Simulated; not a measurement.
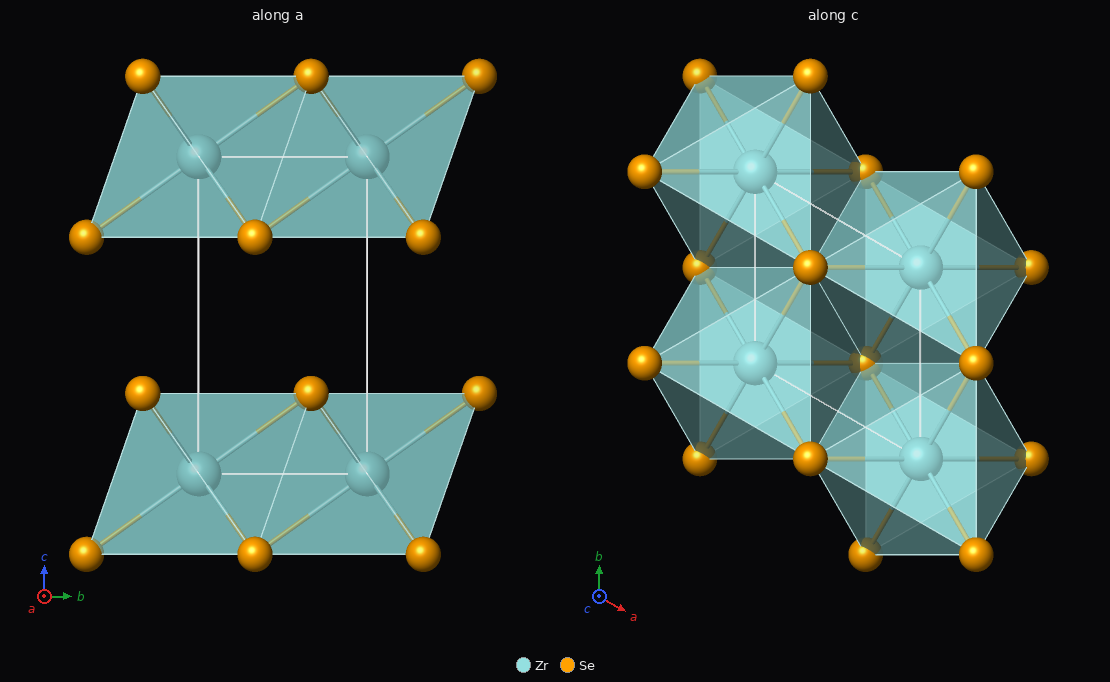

Figure: polyhedral view along the a axis and along the c axis. Atoms at the boundary of the conventional unit cell (the box) are drawn once for each face, edge or corner they touch. Some neighbours outside the box are added.

ZrSe2, space group P-3m1 (No. 164), a = 3.79 Å, b = 3.79 Å, c = 6.18 Å, α = 90.00°, β = 90.00°, γ = 120.00°.

Electronic-structure method: G0W0 on r2SCAN, plane waves, PAW. Parameters: E_cut = 500 eV, Brillouin-zone sampling on a 6×6×4 mesh, no spin polarisation.

**What is the band gap, if any?**

A semiconductor with a GW gap of 1.12 eV on the k-mesh; by the Kohn–Sham levels that the GW step starts from, with a gap of 0.60 eV, indirect; the smallest direct gap is 1.34 eV.

It goes back to a structure as deposited in the Crystallography Open Database. Earlier steps of the study may have refined or changed the cell and positions. The program was used for an electronic-structure calculation on it.

The run behind this (3 atoms in its input) took 3 min of wall time on one NVIDIA H100 GPU, with 2 threads of AMD EPYC 7R13 (Zen 3). The host was shared, and the program was a development build.
